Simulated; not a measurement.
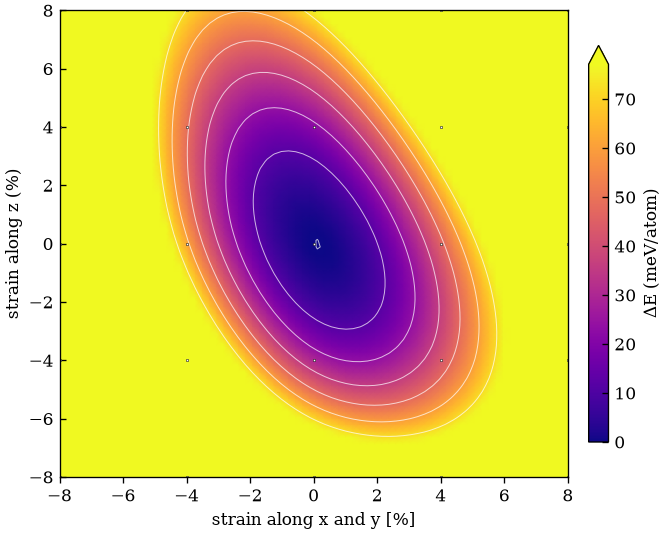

SnO₂ (I4_1/amd, No. 141; 6 atoms in the cell). The cell is strained homogeneously, by one strain along x and y and another along z, with fractional coordinates fixed (x along [1 0 0], z along [0 0 1] of the conventional cell). The first coordinate is: strain along x and y; the second: strain along z. Grid: 5 × 5 points. Points are written as (first, second). Energies: meV/atom, counted from the lowest grid point. Level of theory: DFT LDA, scalar-relativistic, plane waves, PAW. Settings: cutoff 420 eV, k-mesh 10×10×10, gaussian smearing 0.05 eV, no spin polarisation.

Drawn: a smooth colour map with a few white contour lines, dots at the grid points, one colour for all values above the top of the scale. Between grid points the surface is interpolated.

> Estimate the clamped-ion elastic constants that this map fixes.

With the cell volume of 80.3 Å³, the curvatures of the interpolated surface at its minimum give C₁₁ + C₂₂ + 2C₁₂ ≈ 790 GPa, C₃₃ ≈ 380 GPa and C₁₃ + C₂₃ ≈ 250 GPa (clamped ions, Cartesian axes of the cell). A stretch of 1 % along z with free sides (kept equal in x and y) would change the in-plane lengths by about −0.32 %.
